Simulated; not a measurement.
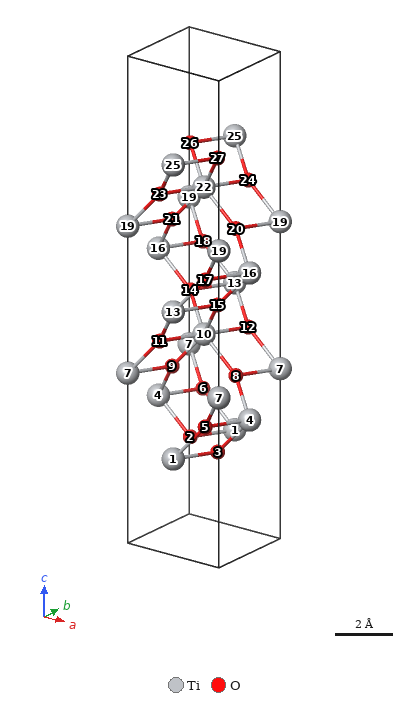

Fig. 1: The input geometry (ball-and-stick view of the cell of the calculation, with the vacuum cut short, seen slightly off an axis; atoms are numbered from 1 in the order of the input). An atom can appear more than once, as a periodic image. Near neighbours in the periodic cell (some may lie outside the picture): Ti has 4 O at 1.93 to 1.98 Å; O has 2 Ti at 1.93 to 1.98 Å; Ti has 6 O at 1.93 to 1.98 Å; O has 3 Ti at 1.93 to 1.98 Å.

**TiO$_{2}$: geometry relaxation (part 1 of 3)**

TiO$_{2}$ (slab, 27 atoms in the cell), computed with DFT PBEsol, scalar-relativistic, plane waves, PAW, no spin polarisation.

The structure derives from an entry of the Crystallography Open Database. It belongs to a series of runs on one base structure; here: (1 1 0) slab, atoms relaxed. Figures and captions count atoms from 1; the log counts them from 0 in places.

The program's output:
```
Engine: dft, aarch64-unknown-linux-gnu
Pseudopotentials: kind: paw
Pseudopotential: Ti, paw, valence charge 12, recommended cutoff 420 eV (normal), Ti.paw
Pseudopotential: O, paw, valence charge 6, recommended cutoff 420 eV (normal), O.paw
Functional definition: PBEsol
  exchange = pbesol_x
  correlation = pbesol_c
Crystal: 27 atoms, lattice volume = 653.255 Å³
Basis set: ecut = 420 eV, 12715 PW (Γ), exchange–correlation on 72×80×360 points (8 copies of the dense FFT grid, shifted against one another)
Bands: 135, of which v1, the nominal top of the filled ones, is band 108 counted from 1 (107 counted from 0)
Symmetry: 2 space group operations
k-points: 20 of 36
Non-local potential: Ti, projectors of the file, l = 0: 3, l = 1: 2, l = 2: 3, l = 3: 1
Non-local potential: O, projectors of the file, l = 0: 2, l = 1: 2, l = 2: 1
PAW form: soft (Blöchl's): semilocal exchange-correlation on the pseudo side does not see the compensation charge
PAW frozen core: Ti, regenerated for the run's functional, and the local potential with it (the file was generated under x = pbe(κ = 0.804, μ = 0.2195149727645171), c = pbe(β = 0.06672455060314922))
PAW frozen core: O, regenerated for the run's functional, and the local potential with it (the file was generated under x = pbe(κ = 0.804, μ = 0.2195149727645171), c = pbe(β = 0.06672455060314922))
PAW one-centre angular grid: Ti, 590 points (default); XC on 64 Gauss nodes
PAW one-centre angular grid: O, 110 points (default); XC on 64 Gauss nodes
Initial density: superposition of atomic densities (neutral atoms: chi_scale 0, normalization atom), corrected by the library's trained network
Initial wavefunctions: pseudopotential atomic-orbital guess
Functional: x = pbesol(κ = 0.804, μ = 0.12345679012345678), c = pbesol(β = 0.046)
SCF iter   1: F=—  HF=-32391.832915 eV  |F-HF|=—  |Δ(HF+E_count)|=         —  Δρ=1.12e-2  dr2=8.20e-1  ethr=1.77e-3  p=-0.000 e·Å  D=-6.92e-14 V/Å  ΔV_dip=0.00 eV  dr2_dipole=2.43e-10  V_vac-E_F(+/−)=4.40/4.40 eV  ⟨swp⟩=5.2  Hψ=10342  notcnv=0  defer=13
efield: sawtooth ramp at fractional position 0.9800 (placed from the atoms, in the widest stretch of the axis that holds none; the zero of the levels goes with the place), width 0.0400; the density the first Hamiltonian is built on has a dipole p = -0.000 e·Å; the dipole correction subtracts the counter field D = -6.92e-14 V/Å, which shifts the + side's vacuum level by +0.00 eV against the − side's; the planar-averaged density in the ramp window peaks in size at 2.8e-6 e/Å³
preconditioner: auto → Resta (q_TF=auto, 2.269 Å⁻¹)  ε∞=4.6  [insulator: Δε(μ)=1.326 eV  Ē_g=9.184 eV  σ=0.050 eV  W_gap=1.00  n_scr=108 (ndim 8)  ℏωp=17.4 eV  f_vac=0.504  D(μ)=0.00/eV (n_scr^D=0)  ε∞_Penn≈4.6  vacuum switching on, ρ_ref=6.1e-3 e/Å³]
SCF iter   2: F=—  HF=-32391.733329 eV  |F-HF|=—  |Δ(HF+E_count)|=   9.96e-2  Δρ=7.20e-3  dr2=3.44e-1  ethr=3.80e-4  p=-0.000 e·Å  D=-7.57e-7 V/Å  ΔV_dip=0.00 eV  dr2_dipole=1.46e-9  V_vac-E_F(+/−)=4.42/4.42 eV  ⟨swp⟩=2.0  Hψ=4438  notcnv=0  defer=438
SCF iter   3: F=—  HF=-32391.680405 eV  |F-HF|=—  |Δ(HF+E_count)|=   5.29e-2  Δρ=2.53e-3  dr2=3.97e-2  ethr=1.59e-4  p=-0.000 e·Å  D=-2.35e-6 V/Å  ΔV_dip=0.00 eV  dr2_dipole=2.41e-10  V_vac-E_F(+/−)=4.41/4.41 eV  ⟨swp⟩=2.5  Hψ=3539  notcnv=0  defer=438
SCF iter   4: F=—  HF=-32391.678045 eV  |F-HF|=—  |Δ(HF+E_count)|=   2.36e-3  Δρ=1.51e-3  dr2=2.28e-2  ethr=1.84e-5  p=-0.000 e·Å  D=-1.36e-6 V/Å  ΔV_dip=0.00 eV  dr2_dipole=6.14e-10  V_vac-E_F(+/−)=4.40/4.40 eV  ⟨swp⟩=2.7  Hψ=3538  notcnv=0  defer=438
SCF iter   5: F=—  HF=-32391.676034 eV  |F-HF|=—  |Δ(HF+E_count)|=   2.01e-3  Δρ=4.27e-4  dr2=1.16e-3  ethr=1.05e-5  p=0.000 e·Å  D=1.70e-7 V/Å  ΔV_dip=-0.00 eV  dr2_dipole=1.01e-12  V_vac-E_F(+/−)=4.39/4.39 eV  ⟨swp⟩=2.1  Hψ=3368  notcnv=0  defer=438
SCF iter   6: F=—  HF=-32391.676650 eV  |F-HF|=—  |Δ(HF+E_count)|=   6.16e-4  Δρ=2.57e-4  dr2=5.13e-4  ethr=5.38e-7  p=-0.000 e·Å  D=-4.30e-7 V/Å  ΔV_dip=0.00 eV  dr2_dipole=1.12e-11  V_vac-E_F(+/−)=4.37/4.37 eV  ⟨swp⟩=2.0  Hψ=3841  notcnv=0  defer=438
SCF iter   7: F=—  HF=-32391.676679 eV  |F-HF|=—  |Δ(HF+E_count)|=   2.92e-5  Δρ=7.47e-5  dr2=4.31e-5  ethr=2.38e-7  p=-0.000 e·Å  D=-4.89e-7 V/Å  ΔV_dip=0.00 eV  dr2_dipole=3.37e-11  V_vac-E_F(+/−)=4.36/4.36 eV  ⟨swp⟩=2.0  Hψ=3341  notcnv=0  defer=438
SCF iter   8: F=—  HF=-32391.676707 eV  |F-HF|=—  |Δ(HF+E_count)|=   2.80e-5  Δρ=4.36e-5  dr2=1.53e-5  ethr=4.63e-9  p=0.000 e·Å  D=2.08e-7 V/Å  ΔV_dip=-0.00 eV  dr2_dipole=3.15e-12  V_vac-E_F(+/−)=4.36/4.36 eV  ⟨swp⟩=18.7  Hψ=27250  notcnv=0
SCF iter   9: F=-32391.676713 eV  HF=-32391.676718 eV  |F-HF|=4.43e-6  |Δ(HF+E_count)|=   1.01e-5  Δρ=2.51e-5  dr2=6.05e-6  ethr=4.63e-9  p=0.000 e·Å  D=4.62e-7 V/Å  ΔV_dip=-0.00 eV  dr2_dipole=9.63e-11  V_vac-E_F(+/−)=4.35/4.35 eV  ⟨swp⟩=12.9  Hψ=23999  notcnv=0
SCF 1 converged in 9 iterations: F = -32391.676713 eV  dr2 = 6.05e-6
  greatest PAW one-centre occupation: 0.999 electrons in one spin orbital (limit 2), on the Ti atom at site 18 (counted from 0), in its partial waves of l = 0
relax step   1: F+E_penalty+E_count = -32391.67671308 eV  Δ(F+E_penalty+E_count) = +0.000e0 eV  max|allowed force component| = 4.820e0 eV/Å  Δτ_max = 0.0000 Å  (9 SCF iters, dr2 threshold 1.00e-5 eV, accepted)
Initial density: handed on by an earlier stage of this run
Initial wavefunctions: those handed on with the density
iter 1 solved again at ethr=7.08e-4 eV; its pass at ethr=3.10e-3 eV (dr2=1.53e0 eV) is discarded
SCF iter   1: F=—  HF=-32394.348834 eV  |F-HF|=—  |Δ(HF+E_count)|=         —  Δρ=1.25e-2  dr2=1.51e0  ethr=7.08e-4  p=0.000 e·Å  D=4.62e-7 V/Å  ΔV_dip=-0.00 eV  dr2_dipole=3.00e-10  V_vac-E_F(+/−)=4.49/4.49 eV  ⟨swp⟩=1.1  Hψ=10136  notcnv=0  defer=174
efield: sawtooth ramp at fractional position 0.9800 (handed on by an earlier solve), width 0.0400; the density the first Hamiltonian is built on has a dipole p = 0.000 e·Å; the dipole correction subtracts the counter field D = 4.62e-7 V/Å, which shifts the + side's vacuum level by -0.00 eV against the − side's; the planar-averaged density in the ramp window peaks in size at 3.9e-6 e/Å³
preconditioner: auto → Resta (q_TF=auto, 2.269 Å⁻¹)  ε∞=4.4  [insulator: Δε(μ)=1.975 eV  Ē_g=9.520 eV  σ=0.050 eV  W_gap=1.00  n_scr=108 (ndim 8)  ℏωp=17.4 eV  f_vac=0.508  D(μ)=0.00/eV (n_scr^D=0)  ε∞_Penn≈4.4  vacuum switching on, ρ_ref=6.6e-3 e/Å³]
SCF iter   2: F=—  HF=-32394.123275 eV  |F-HF|=—  |Δ(HF+E_count)|=   2.26e-1  Δρ=7.07e-3  dr2=3.46e-1  ethr=7.00e-4  p=-0.000 e·Å  D=-2.83e-6 V/Å  ΔV_dip=0.00 eV  dr2_dipole=5.49e-11  V_vac-E_F(+/−)=4.79/4.79 eV  ⟨swp⟩=3.4  Hψ=6143  notcnv=0  defer=388
SCF iter   3: F=—  HF=-32394.086893 eV  |F-HF|=—  |Δ(HF+E_count)|=   3.64e-2  Δρ=3.63e-3  dr2=1.35e-1  ethr=1.60e-4  p=0.000 e·Å  D=2.95e-7 V/Å  ΔV_dip=-0.00 eV  dr2_dipole=4.35e-10  V_vac-E_F(+/−)=4.93/4.93 eV  ⟨swp⟩=3.1  Hψ=4204  notcnv=0  defer=422
SCF iter   4: F=—  HF=-32394.071188 eV  |F-HF|=—  |Δ(HF+E_count)|=   1.57e-2  Δρ=1.53e-3  dr2=1.98e-2  ethr=6.25e-5  p=0.000 e·Å  D=5.04e-6 V/Å  ΔV_dip=-0.00 eV  dr2_dipole=2.42e-9  V_vac-E_F(+/−)=5.17/5.17 eV  ⟨swp⟩=2.2  Hψ=3560  notcnv=0  defer=422
SCF iter   5: F=—  HF=-32394.069796 eV  |F-HF|=—  |Δ(HF+E_count)|=   1.39e-3  Δρ=8.78e-4  dr2=6.00e-3  ethr=9.18e-6  p=0.000 e·Å  D=1.05e-6 V/Å  ΔV_dip=-0.00 eV  dr2_dipole=3.63e-10  V_vac-E_F(+/−)=5.25/5.25 eV  ⟨swp⟩=2.0  Hψ=4200  notcnv=0  defer=414
SCF iter   6: F=—  HF=-32394.070268 eV  |F-HF|=—  |Δ(HF+E_count)|=   4.71e-4  Δρ=5.05e-4  dr2=2.30e-3  ethr=2.78e-6  p=0.000 e·Å  D=1.87e-6 V/Å  ΔV_dip=-0.00 eV  dr2_dipole=2.86e-10  V_vac-E_F(+/−)=5.28/5.28 eV  ⟨swp⟩=2.0  Hψ=3485  notcnv=0  defer=414
SCF iter   7: F=—  HF=-32394.070437 eV  |F-HF|=—  |Δ(HF+E_count)|=   1.69e-4  Δρ=1.70e-4  dr2=2.59e-4  ethr=1.07e-6  p=0.000 e·Å  D=3.70e-7 V/Å  ΔV_dip=-0.00 eV  dr2_dipole=1.98e-11  V_vac-E_F(+/−)=5.31/5.31 eV  ⟨swp⟩=2.0  Hψ=3360  notcnv=0  defer=414
SCF iter   8: F=—  HF=-32394.070561 eV  |F-HF|=—  |Δ(HF+E_count)|=   1.24e-4  Δρ=7.80e-5  dr2=5.61e-5  ethr=1.20e-7  p=-0.000 e·Å  D=-5.21e-7 V/Å  ΔV_dip=0.00 eV  dr2_dipole=2.11e-11  V_vac-E_F(+/−)=5.33/5.33 eV  ⟨swp⟩=2.0  Hψ=3303  notcnv=0  defer=414
SCF iter   9: F=-32394.070589 eV  HF=-32394.070587 eV  |F-HF|=2.30e-6  |Δ(HF+E_count)|=   2.61e-5  Δρ=3.01e-5  dr2=6.74e-6  ethr=2.60e-8  p=-0.000 e·Å  D=-6.78e-8 V/Å  ΔV_dip=0.00 eV  dr2_dipole=8.25e-12  V_vac-E_F(+/−)=5.34/5.34 eV  ⟨swp⟩=20.1  Hψ=28199  notcnv=0
SCF 2 converged in 9 iterations: F = -32394.070589 eV  dr2 = 6.74e-6
[... from here on the iterations of each SCF are left out, up to the last one ...]
relax step   2: F+E_penalty+E_count = -32394.07058935 eV  Δ(F+E_penalty+E_count) = -2.394e0 eV  max|allowed force component| = 1.929e0 eV/Å  Δτ_max = 0.1814 Å  (9 SCF iters, dr2 threshold 1.00e-4 eV, accepted)
efield: sawtooth ramp at fractional position 0.9800 (handed on by an earlier solve), width 0.0400; the density the first Hamiltonian is built on has a dipole p = -0.000 e·Å; the dipole correction subtracts the counter field D = -6.78e-8 V/Å, which shifts the + side's vacuum level by +0.00 eV against the − side's; the planar-averaged density in the ramp window peaks in size at 3.5e-6 e/Å³
preconditioner: auto → Resta (q_TF=auto, 2.269 Å⁻¹)  ε∞=4.2  [insulator: Δε(μ)=2.159 eV  Ē_g=9.712 eV  σ=0.050 eV  W_gap=1.00  n_scr=108 (ndim 8)  ℏωp=17.4 eV  f_vac=0.511  D(μ)=0.00/eV (n_scr^D=0)  ε∞_Penn≈4.2  vacuum switching on, ρ_ref=6.8e-3 e/Å³]
SCF 3 converged in 8 iterations: F = -32394.720596 eV  dr2 = 1.32e-5
relax step   3: F+E_penalty+E_count = -32394.72059551 eV  Δ(F+E_penalty+E_count) = -6.500e-1 eV  max|allowed force component| = 8.034e-1 eV/Å  Δτ_max = 0.1113 Å  (8 SCF iters, dr2 threshold 1.00e-4 eV, accepted)
efield: sawtooth ramp at fractional position 0.9800 (handed on by an earlier solve), width 0.0400; the density the first Hamiltonian is built on has a dipole p = 0.000 e·Å; the dipole correction subtracts the counter field D = 3.69e-8 V/Å, which shifts the + side's vacuum level by -0.00 eV against the − side's; the planar-averaged density in the ramp window peaks in size at 1.9e-6 e/Å³
preconditioner: auto → Resta (q_TF=auto, 2.269 Å⁻¹)  ε∞=4.2  [insulator: Δε(μ)=2.267 eV  Ē_g=9.708 eV  σ=0.050 eV  W_gap=1.00  n_scr=108 (ndim 8)  ℏωp=17.4 eV  f_vac=0.505  D(μ)=0.00/eV (n_scr^D=0)  ε∞_Penn≈4.2  vacuum switching on, ρ_ref=6.8e-3 e/Å³]
SCF 4 converged in 8 iterations: F = -32394.626112 eV  dr2 = 3.16e-5
relax step   4: F+E_penalty+E_count = -32394.62611246 eV  Δ(F+E_penalty+E_count) = +9.448e-2 eV  max|allowed force component| = 7.701e-1 eV/Å  Δτ_max = 0.1756 Å  (8 SCF iters, dr2 threshold 1.00e-4 eV, rejected (line search))
efield: sawtooth ramp at fractional position 0.9800 (handed on by an earlier solve), width 0.0400; the density the first Hamiltonian is built on has a dipole p = 0.000 e·Å; the dipole correction subtracts the counter field D = 1.38e-6 V/Å, which shifts the + side's vacuum level by -0.00 eV against the − side's; the planar-averaged density in the ramp window peaks in size at 1.1e-6 e/Å³
preconditioner: auto → Resta (q_TF=auto, 2.269 Å⁻¹)  ε∞=4.2  [insulator: Δε(μ)=2.217 eV  Ē_g=9.742 eV  σ=0.050 eV  W_gap=1.00  n_scr=108 (ndim 8)  ℏωp=17.4 eV  f_vac=0.511  D(μ)=0.00/eV (n_scr^D=0)  ε∞_Penn≈4.2  vacuum switching on, ρ_ref=6.9e-3 e/Å³]
SCF 5 converged in 11 iterations: F = -32394.829556 eV  dr2 = 6.72e-8
relax step   5: F+E_penalty+E_count = -32394.82955623 eV  Δ(F+E_penalty+E_count) = -1.090e-1 eV  max|allowed force component| = 1.119e-1 eV/Å  Δτ_max = 0.0555 Å  (11 SCF iters, accepted)
efield: sawtooth ramp at fractional position 0.9800 (handed on by an earlier solve), width 0.0400; the density the first Hamiltonian is built on has a dipole p = 0.000 e·Å; the dipole correction subtracts the counter field D = 8.58e-8 V/Å, which shifts the + side's vacuum level by -0.00 eV against the − side's; the planar-averaged density in the ramp window peaks in size at 1.3e-6 e/Å³
preconditioner: auto → Resta (q_TF=auto, 2.269 Å⁻¹)  ε∞=4.2  [insulator: Δε(μ)=2.265 eV  Ē_g=9.719 eV  σ=0.050 eV  W_gap=1.00  n_scr=108 (ndim 8)  ℏωp=17.4 eV  f_vac=0.510  D(μ)=0.00/eV (n_scr^D=0)  ε∞_Penn≈4.2  vacuum switching on, ρ_ref=6.9e-3 e/Å³]
SCF 6 converged in 7 iterations: F = -32394.831785 eV  dr2 = 5.68e-7
relax step   6: F+E_penalty+E_count = -32394.83178550 eV  Δ(F+E_penalty+E_count) = -2.229e-3 eV  max|allowed force component| = 5.636e-2 eV/Å  Δτ_max = 0.0107 Å  (7 SCF iters, dr2 threshold 7.83e-7 eV, accepted)
SCF iter   1: F=—  HF=-32394.832268 eV  |F-HF|=—  |Δ(HF+E_count)|=         —  Δρ=2.41e-4  dr2=7.80e-4  ethr=3.20e-6  p=-0.000 e·Å  D=-3.95e-8 V/Å  ΔV_dip=0.00 eV  dr2_dipole=1.40e-14  V_vac-E_F(+/−)=5.65/5.65 eV  ⟨swp⟩=2.0  Hψ=4308  notcnv=0  defer=3
efield: sawtooth ramp at fractional position 0.9800 (handed on by an earlier solve), width 0.0400; the density the first Hamiltonian is built on has a dipole p = -0.000 e·Å; the dipole correction subtracts the counter field D = -3.95e-8 V/Å, which shifts the + side's vacuum level by +0.00 eV against the − side's; the planar-averaged density in the ramp window peaks in size at 1.2e-6 e/Å³
preconditioner: auto → Resta (q_TF=auto, 2.269 Å⁻¹)  ε∞=4.2  [insulator: Δε(μ)=2.264 eV  Ē_g=9.719 eV  σ=0.050 eV  W_gap=1.00  n_scr=108 (ndim 8)  ℏωp=17.4 eV  f_vac=0.510  D(μ)=0.00/eV (n_scr^D=0)  ε∞_Penn≈4.2  vacuum switching on, ρ_ref=6.9e-3 e/Å³]
SCF iter   2: F=—  HF=-32394.832103 eV  |F-HF|=—  |Δ(HF+E_count)|=   1.65e-4  Δρ=1.38e-4  dr2=1.44e-4  ethr=3.61e-7  p=-0.000 e·Å  D=-1.07e-7 V/Å  ΔV_dip=0.00 eV  dr2_dipole=4.65e-13  V_vac-E_F(+/−)=5.66/5.66 eV  ⟨swp⟩=1.6  Hψ=3462  notcnv=0  defer=12
SCF iter   3: F=—  HF=-32394.832067 eV  |F-HF|=—  |Δ(HF+E_count)|=   3.59e-5  Δρ=7.99e-5  dr2=6.61e-5  ethr=6.68e-8  p=-0.000 e·Å  D=-7.71e-8 V/Å  ΔV_dip=0.00 eV  dr2_dipole=3.35e-13  V_vac-E_F(+/−)=5.67/5.67 eV  ⟨swp⟩=2.0  Hψ=3471  notcnv=0  defer=12
SCF iter   4: F=—  HF=-32394.832249 eV  |F-HF|=—  |Δ(HF+E_count)|=   1.82e-4  Δρ=2.84e-5  dr2=5.62e-6  ethr=3.06e-8  p=-0.000 e·Å  D=-2.40e-8 V/Å  ΔV_dip=0.00 eV  dr2_dipole=2.54e-14  V_vac-E_F(+/−)=5.67/5.67 eV  ⟨swp⟩=2.0  Hψ=3353  notcnv=0  defer=12
SCF iter   5: F=—  HF=-32394.832249 eV  |F-HF|=—  |Δ(HF+E_count)|=   2.55e-7  Δρ=1.62e-5  dr2=1.66e-6  ethr=2.60e-9  p=-0.000 e·Å  D=-8.58e-9 V/Å  ΔV_dip=0.00 eV  dr2_dipole=1.98e-14  V_vac-E_F(+/−)=5.67/5.67 eV  ⟨swp⟩=2.0  Hψ=3489  notcnv=0  defer=12
SCF iter   6: F=—  HF=-32394.832249 eV  |F-HF|=—  |Δ(HF+E_count)|=   6.68e-9  Δρ=7.47e-6  dr2=3.97e-7  ethr=7.68e-10  p=0.000 e·Å  D=5.40e-9 V/Å  ΔV_dip=-0.00 eV  dr2_dipole=5.46e-14  V_vac-E_F(+/−)=5.67/5.67 eV  ⟨swp⟩=2.0  Hψ=3487  notcnv=0  defer=12
SCF iter   7: F=-32394.832249 eV  HF=-32394.832249 eV  |F-HF|=6.45e-9  |Δ(HF+E_count)|=   2.81e-8  Δρ=2.28e-6  dr2=4.57e-8  ethr=4.63e-11  p=-0.000 e·Å  D=-1.20e-8 V/Å  ΔV_dip=0.00 eV  dr2_dipole=7.08e-15  V_vac-E_F(+/−)=5.67/5.67 eV  ⟨swp⟩=14.3  Hψ=19854  notcnv=0
SCF 7 converged in 7 iterations: F = -32394.832249 eV  dr2 = 4.57e-8
relax step   7: F+E_penalty+E_count = -32394.83224885 eV  Δ(F+E_penalty+E_count) = -4.634e-4 eV  max|allowed force component| = 6.141e-3 eV/Å  Δτ_max = 0.0038 Å  (7 SCF iters, accepted)
```

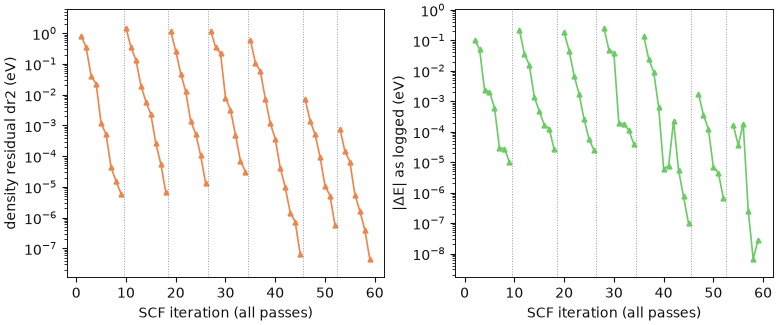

Fig. 2: Convergence of the self-consistent field: density residual dr2 and size of the energy change against the SCF iteration. The dotted lines part the SCF passes of the relaxation: geometry steps, rejected trials and re-solves on a re-selected basis. The 7 passes take 7 to 11 iterations each, 59 in all.

The PBEsol relaxation behind this (27 atoms in its input) took 10 min of wall time on 4 threads of Arm Neoverse V1, with a peak memory of 2.6 GiB. The command was `dft run input.yaml --threads 4 --pin off --max-ram 10240MiB --backend cpu --events-out ev --progress --plain --runs-dir out`. The host was shared, and the program was a development build.
